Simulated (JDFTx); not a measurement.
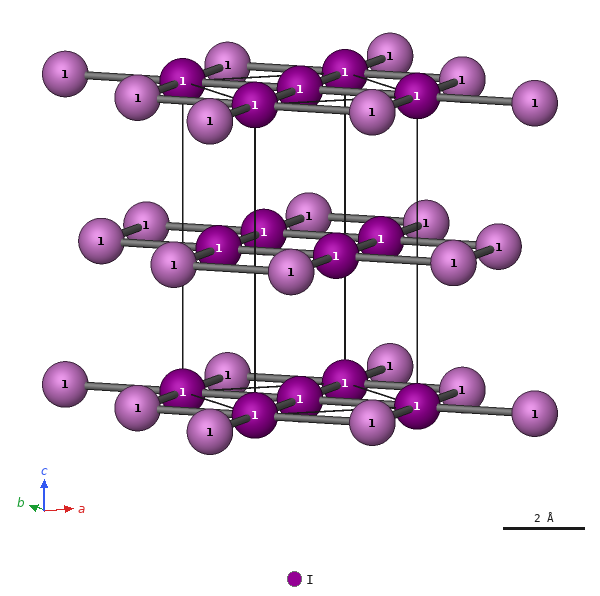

**Figure 1.** The input geometry (ball-and-stick view of the cell 4 times as large as that of the calculation, set on its symmetry axes, seen slightly off an axis; neighbours outside the cell are drawn fainter; atoms are numbered from 1 in the order of the input).

## Geometry relaxation, with input and output: I (part 1 of 3)

I (1 atom in the cell), computed with Kohn-Sham DFT of a periodic cell, PBE with D3(BJ), PseudoDojo-SR-PBE-0.5-standard, no spin polarisation (JDFTx 1.7.0 (patched build)).

The structure derives from a Materials Project entry.

**The input**
```
lattice \
    0.0000000000     4.1427435300     4.1427435300 \
    4.4703369572     0.0000000000     4.4703369572 \
    7.3885270413     7.3885270413     0.0000000000
coords-type Lattice
ion I      0.0000000000     0.0000000000     0.0000000000 1

ion-species pseudo/I.upf
elec-cutoff 35
elec-ex-corr gga-PBE
van-der-waals D3BJ
kpoint-folding 9 9 9
elec-smearing Fermi 0.0018374661
elec-n-bands 9
electronic-SCF nIterations 100 energyDiffThreshold 1e-09
electronic-minimize nIterations 30 energyDiffThreshold 1e-7
forces-output-coords Cartesian
lattice-minimize nIterations 40 energyDiffThreshold 1e-6

dump-name run.$VAR
dump End Ecomponents EigStats BandEigs Kpoints Forces Stress
```

Run as:
```bash
jdftx -c 1 -i I.in -o I.out
```

**What the program printed**
```
*************** JDFTx 1.7.0 (patched build) ***************

Input parsed successfully to the following command list (including defaults):
[... the input with its defaults ...]

---------- Setting up symmetries ----------

Non-trivial transmission matrix:
[   1   0   0  ]
[  -1   1   0  ]
[   0   0   1  ]
with reduced lattice vectors:
[     -4.142744      4.142744      4.142744  ]
[      4.470337      0.000000      4.470337  ]
[      0.000000      7.388527      0.000000  ]

Found 8 point-group symmetries of the bravais lattice
Found 8 space-group symmetries with basis
Applied RMS atom displacement 0 bohrs to make symmetries exact.

---------- Initializing the Grid ----------
R =
[            0      4.14274      4.14274  ]
[      4.47034            0      4.47034  ]
[      7.38853      7.38853            0  ]
unit cell volume = 273.663
G =
[  -0.758336   0.702764   0.425199  ]
[   0.758336  -0.702764   0.425199  ]
[   0.758336   0.702764  -0.425199  ]
Minimum fftbox size, Smin = [  48  48  36  ]
Chosen fftbox size, S = [  48  48  48  ]

---------- Exchange Correlation functional ----------
Initalized PBE GGA exchange.
Initalized PBE GGA correlation.

---------- Setting up pseudopotentials ----------
Width of ionic core gaussian charges (only for fluid interactions / plotting) set to 0

Reading pseudopotential file 'pseudo/I.upf':
  'I' pseudopotential, 'PBE' functional
  Generated using ONCVPSP code by D. R. Hamann
  7 valence electrons, 2 orbitals, 8 projectors, 1001 radial grid points, with lMax = 3
    5S    l: 0   occupation:  2.0   eigenvalue: -0.639713
    5P    l: 1   occupation:  5.0   eigenvalue: -0.260404
  Core radius for overlap checks: 2.22 bohrs.

Initialized 1 species with 1 total atoms.

Folded 1 k-points by 9x9x9 to 729 k-points.

---------- Setting up k-points, bands, fillings ----------
Reduced to 125 k-points under symmetry.
Computing the number of bands and number of electrons
Calculating initial fillings.
nElectrons:   7.000000   nBands: 9   nStates: 125

----- Setting up reduced wavefunction bases (one per k-point) -----
average nbasis = 2706.503 , ideal nbasis = 2706.526

Initializing DFT-D3(BJ) calculator:
	Parameters set for gga-PBE functional
	s6:  1.000  s8:  0.787
	a1:  0.429  a2:  4.441
	Per-atom parameters loaded for:
	 I:  sqrtQ[a0]:  5.533  Rcov[a0]:  2.494  CN: [ 0.00 1.00 ]

---------- Setting up ewald sum ----------
Optimum gaussian width for ewald sums = 2.614105 bohr.
Real space sum over 2197 unit cells with max indices [  6  6  6  ]
Reciprocal space sum over 1859 terms with max indices [  6  6  5  ]

Computing DFT-D3 correction:
# coordination-number I 3.612
# diagonal-C6 I 358.50
EvdW_6 =   -0.006467
EvdW_8 =   -0.005192

---------- Allocating electronic variables ----------
Initializing wave functions:  linear combination of atomic orbitals
Note: number of bands (9) exceeds available atomic orbitals (4)
I pseudo-atom occupations:   s ( 2 )  p ( 5 )
	FillingsUpdate:  mu: +0.146415989  nElectrons: 7.000000
LCAOMinimize: Iter:   0  F: -11.6168875610389222  |grad|_K:  2.033e-04  alpha:  1.000e+00
	FillingsUpdate:  mu: +0.147596194  nElectrons: 7.000000
LCAOMinimize: Iter:   1  F: -11.6170791306514545  |grad|_K:  1.180e-05  alpha:  9.169e-01  linmin: -1.119e-02  cgtest:  1.301e-01
LCAOMinimize: Encountered beta<0, resetting CG.
	FillingsUpdate:  mu: +0.147544701  nElectrons: 7.000000
LCAOMinimize: Iter:   2  F: -11.6170797115144584  |grad|_K:  1.012e-06  alpha:  8.250e-01  linmin: -9.085e-03  cgtest:  2.256e-02
	FillingsUpdate:  mu: +0.147545200  nElectrons: 7.000000
LCAOMinimize: Iter:   3  F: -11.6170797161754713  |grad|_K:  5.740e-08  alpha:  8.979e-01  linmin:  3.369e-04  cgtest: -2.637e-02
LCAOMinimize: Converged (|Delta F|<1.000000e-06 for 2 iters).

--------- Lattice Minimization ---------

Computing DFT-D3 correction:
# coordination-number I 3.612
# diagonal-C6 I 358.50
EvdW_6 =   -0.006467
EvdW_8 =   -0.005192

-------- Electronic minimization -----------
Will mix electronic density at each iteration.
	FillingsUpdate:  mu: +0.147545200  nElectrons: 7.000000
	FillingsUpdate:  mu: +0.142293801  nElectrons: 7.000000
SCF: Cycle:  0   F: -11.630817015756422   dF: -1.374e-02   |Residual|: 2.123e-02   |deigs|: 2.231e-01
	FillingsUpdate:  mu: +0.142645905  nElectrons: 7.000000
SCF: Cycle:  1   F: -11.631084088055042   dF: -2.671e-04   |Residual|: 1.200e-02   |deigs|: 5.629e-03
	FillingsUpdate:  mu: +0.143710007  nElectrons: 7.000000
SCF: Cycle:  2   F: -11.631189013713284   dF: -1.049e-04   |Residual|: 2.178e-03   |deigs|: 1.899e-03
	FillingsUpdate:  mu: +0.143896659  nElectrons: 7.000000
SCF: Cycle:  3   F: -11.631197471978849   dF: -8.458e-06   |Residual|: 1.034e-03   |deigs|: 4.262e-04
	FillingsUpdate:  mu: +0.144227024  nElectrons: 7.000000
SCF: Cycle:  4   F: -11.631200206575398   dF: -2.735e-06   |Residual|: 2.235e-04   |deigs|: 2.401e-04
	FillingsUpdate:  mu: +0.144251152  nElectrons: 7.000000
SCF: Cycle:  5   F: -11.631201387705458   dF: -1.181e-06   |Residual|: 1.001e-04   |deigs|: 1.151e-04
	FillingsUpdate:  mu: +0.144289545  nElectrons: 7.000000
SCF: Cycle:  6   F: -11.631201983566788   dF: -5.959e-07   |Residual|: 4.260e-05   |deigs|: 1.731e-04
	FillingsUpdate:  mu: +0.144287712  nElectrons: 7.000000
SCF: Cycle:  7   F: -11.631202219082649   dF: -2.355e-07   |Residual|: 2.598e-05   |deigs|: 8.193e-05
	FillingsUpdate:  mu: +0.144291541  nElectrons: 7.000000
SCF: Cycle:  8   F: -11.631202375074635   dF: -1.560e-07   |Residual|: 1.413e-05   |deigs|: 1.059e-04
	FillingsUpdate:  mu: +0.144292755  nElectrons: 7.000000
SCF: Cycle:  9   F: -11.631202423449055   dF: -4.837e-08   |Residual|: 7.793e-06   |deigs|: 4.332e-05
	FillingsUpdate:  mu: +0.144293350  nElectrons: 7.000000
SCF: Cycle: 10   F: -11.631202465531887   dF: -4.208e-08   |Residual|: 1.038e-05   |deigs|: 6.586e-05
	FillingsUpdate:  mu: +0.144293328  nElectrons: 7.000000
SCF: Cycle: 11   F: -11.631202479170117   dF: -1.364e-08   |Residual|: 1.188e-05   |deigs|: 2.832e-05
	FillingsUpdate:  mu: +0.144293795  nElectrons: 7.000000
SCF: Cycle: 12   F: -11.631202489599398   dF: -1.043e-08   |Residual|: 1.285e-05   |deigs|: 3.671e-05
	FillingsUpdate:  mu: +0.144295468  nElectrons: 7.000000
SCF: Cycle: 13   F: -11.631202494284002   dF: -4.685e-09   |Residual|: 2.201e-06   |deigs|: 2.343e-05
	FillingsUpdate:  mu: +0.144294853  nElectrons: 7.000000
SCF: Cycle: 14   F: -11.631202497301313   dF: -3.017e-09   |Residual|: 4.697e-06   |deigs|: 2.305e-05
	FillingsUpdate:  mu: +0.144294878  nElectrons: 7.000000
SCF: Cycle: 15   F: -11.631202498760519   dF: -1.459e-09   |Residual|: 4.980e-06   |deigs|: 2.373e-05
	FillingsUpdate:  mu: +0.144295028  nElectrons: 7.000000
SCF: Cycle: 16   F: -11.631202499734190   dF: -9.737e-10   |Residual|: 4.558e-06   |deigs|: 1.768e-05
	FillingsUpdate:  mu: +0.144294998  nElectrons: 7.000000
SCF: Cycle: 17   F: -11.631202500193162   dF: -4.590e-10   |Residual|: 4.720e-06   |deigs|: 1.329e-05
SCF: Converged (|Delta E|<1.000000e-09 for 2 iters).

Setting wave functions to eigenvectors of Hamiltonian

Computing DFT-D3 correction:
# coordination-number I 3.612
# diagonal-C6 I 358.50
EvdW_6 =   -0.006467
EvdW_8 =   -0.005192
# Lattice vectors:
R =
[            0      4.14274      4.14274  ]
[      4.47034            0      4.47034  ]
[      7.38853      7.38853            0  ]
unit cell volume = 273.663

# Strain tensor in Cartesian coordinates:
[            0            0            0  ]
[            0            0            0  ]
[            0            0            0  ]

# Stress tensor in Cartesian coordinates [Eh/a0^3]:
[  3.34171e-05            0            0  ]
[            0  4.21259e-05            0  ]
[            0            0  2.87542e-05  ]

# Ionic positions in lattice coordinates:
ion I   0.000000000000000   0.000000000000000   0.000000000000000 1

# Forces in Cartesian coordinates:
force I  -0.000000000000000   0.000000000000000   0.000000000000000 1

# Energy components:
   Eewald =      -10.6015314351748824
       EH =        1.1805126799004104
     Eloc =       -4.6191887501773623
      Enl =        1.9222079114506299
     EvdW =       -0.0116596232520571
      Exc =       -3.9506122782943449
 Exc_core =        1.3139404601999847
       KE =        3.1353175900281411
-------------------------------------
     Etot =      -11.6310134453194802
       TS =        0.0001890548736807
-------------------------------------
        F =      -11.6312025001931616

LatticeMinimize: Iter:   0  F: -11.631202500193162  |grad|_K:  2.570e-03

#--- Lowdin population analysis ---
# oxidation-state I +0.033

Computing DFT-D3 correction:
# coordination-number I 3.616
# diagonal-C6 I 358.50
EvdW_6 =   -0.006472
EvdW_8 =   -0.005196

-------- Electronic minimization -----------
Will mix electronic density at each iteration.
	FillingsUpdate:  mu: +0.144294998  nElectrons: 7.000000
	FillingsUpdate:  mu: +0.144612734  nElectrons: 7.000000
SCF: Cycle:  0   F: -11.631209025739459   dF: -8.231e-09   |Residual|: 1.501e-05   |deigs|: 1.571e-05
	FillingsUpdate:  mu: +0.144611078  nElectrons: 7.000000
SCF: Cycle:  1   F: -11.631209044910230   dF: -1.917e-08   |Residual|: 1.112e-05   |deigs|: 2.224e-05
	FillingsUpdate:  mu: +0.144608002  nElectrons: 7.000000
SCF: Cycle:  2   F: -11.631209045115140   dF: -2.049e-10   |Residual|: 1.599e-06   |deigs|: 9.826e-06
	FillingsUpdate:  mu: +0.144608127  nElectrons: 7.000000
SCF: Cycle:  3   F: -11.631209045214709   dF: -9.957e-11   |Residual|: 1.231e-06   |deigs|: 1.019e-05
SCF: Converged (|Delta E|<1.000000e-09 for 2 iters).

Setting wave functions to eigenvectors of Hamiltonian

Computing DFT-D3 correction:
# coordination-number I 3.616
# diagonal-C6 I 358.50
EvdW_6 =   -0.006472
EvdW_8 =   -0.005196
LatticeMinimize: 	Wolfe criterion not satisfied: alpha: 1  (E-E0)/|gdotd0|: -0.990762  gdotd/gdotd0: 0.980985 (taking cubic step)

Computing DFT-D3 correction:
# coordination-number I 3.623
# diagonal-C6 I 358.50
EvdW_6 =   -0.006482
EvdW_8 =   -0.005204

-------- Electronic minimization -----------
Will mix electronic density at each iteration.
	FillingsUpdate:  mu: +0.144608127  nElectrons: 7.000000
	FillingsUpdate:  mu: +0.145243452  nElectrons: 7.000000
SCF: Cycle:  0   F: -11.631221710260506   dF: -5.888e-08   |Residual|: 3.121e-05   |deigs|: 7.864e-06
	FillingsUpdate:  mu: +0.145239711  nElectrons: 7.000000
SCF: Cycle:  1   F: -11.631221759022646   dF: -4.876e-08   |Residual|: 2.181e-05   |deigs|: 1.423e-05
	FillingsUpdate:  mu: +0.145233208  nElectrons: 7.000000
SCF: Cycle:  2   F: -11.631221759899681   dF: -8.770e-10   |Residual|: 5.588e-06   |deigs|: 9.007e-06
	FillingsUpdate:  mu: +0.145234532  nElectrons: 7.000000
SCF: Cycle:  3   F: -11.631221760110716   dF: -2.110e-10   |Residual|: 3.102e-06   |deigs|: 4.246e-06
SCF: Converged (|Delta E|<1.000000e-09 for 2 iters).

Setting wave functions to eigenvectors of Hamiltonian

Computing DFT-D3 correction:
# coordination-number I 3.623
# diagonal-C6 I 358.50
EvdW_6 =   -0.006482
EvdW_8 =   -0.005204
LatticeMinimize: 	Wolfe criterion not satisfied: alpha: 3  (E-E0)/|gdotd0|: -2.9155  gdotd/gdotd0: 0.942978 (taking cubic step)

Computing DFT-D3 correction:
# coordination-number I 3.637
# diagonal-C6 I 358.50
EvdW_6 =   -0.006501
EvdW_8 =   -0.005220

-------- Electronic minimization -----------
Will mix electronic density at each iteration.
	FillingsUpdate:  mu: +0.145234532  nElectrons: 7.000000
	FillingsUpdate:  mu: +0.146507912  nElectrons: 7.000000
SCF: Cycle:  0   F: -11.631245633661228   dF: -3.853e-07   |Residual|: 7.204e-05   |deigs|: 4.601e-06
	FillingsUpdate:  mu: +0.146499112  nElectrons: 7.000000
SCF: Cycle:  1   F: -11.631245679567973   dF: -4.591e-08   |Residual|: 3.729e-05   |deigs|: 9.481e-06
	FillingsUpdate:  mu: +0.146490176  nElectrons: 7.000000
SCF: Cycle:  2   F: -11.631245683903973   dF: -4.336e-09   |Residual|: 7.518e-06   |deigs|: 8.613e-06
	FillingsUpdate:  mu: +0.146489495  nElectrons: 7.000000
SCF: Cycle:  3   F: -11.631245684998591   dF: -1.095e-09   |Residual|: 4.423e-06   |deigs|: 2.729e-06
	FillingsUpdate:  mu: +0.146488397  nElectrons: 7.000000
SCF: Cycle:  4   F: -11.631245685387871   dF: -3.893e-10   |Residual|: 1.205e-06   |deigs|: 4.884e-06
	FillingsUpdate:  mu: +0.146488673  nElectrons: 7.000000
SCF: Cycle:  5   F: -11.631245685526199   dF: -1.383e-10   |Residual|: 8.816e-07   |deigs|: 3.927e-06
SCF: Converged (|Delta E|<1.000000e-09 for 2 iters).

Setting wave functions to eigenvectors of Hamiltonian

Computing DFT-D3 correction:
# coordination-number I 3.637
# diagonal-C6 I 358.50
EvdW_6 =   -0.006501
EvdW_8 =   -0.005220
# Lattice vectors:
R =
[            0      4.13645      4.13645  ]
[      4.46178            0      4.46178  ]
[      7.37888      7.37888            0  ]
unit cell volume = 272.369

# Strain tensor in Cartesian coordinates:
[  -0.00151804            0            0  ]
[            0  -0.00191344            0  ]
[            0            0   -0.0013063  ]

# Stress tensor in Cartesian coordinates [Eh/a0^3]:
[  2.77787e-05            0            0  ]
[            0   3.5294e-05            0  ]
[            0            0   2.8607e-05  ]

# Ionic positions in lattice coordinates:
ion I   0.000000000000000   0.000000000000000   0.000000000000000 1

# Forces in Cartesian coordinates:
force I  -0.000000000000000   0.000000000000000  -0.000000000000000 1

# Energy components:
   Eewald =      -10.6175711626687139
       EH =        1.1751258959693798
     Eloc =       -4.5988714705985654
      Enl =        1.9226043874352519
     EvdW =       -0.0117205203838238
      Exc =       -3.9515435614354582
 Exc_core =        1.3139406526752819
       KE =        3.1369766151893228
-------------------------------------
     Etot =      -11.6310591638173264
       TS =        0.0001865217088720
-------------------------------------
        F =      -11.6312456855261992

LatticeMinimize: Iter:   1  F: -11.631245685526199  |grad|_K:  2.234e-03  alpha:  7.000e+00  linmin: -9.971e-01

#--- Lowdin population analysis ---
# oxidation-state I +0.033

Computing DFT-D3 correction:
# coordination-number I 3.759
# diagonal-C6 I 358.50
EvdW_6 =   -0.006678
EvdW_8 =   -0.005367
```

The PBE+D3(BJ) cell relaxation behind this took 17 min on one thread of Intel Xeon Platinum 8488C (Sapphire Rapids). The host was shared with other jobs, which can slow a run.
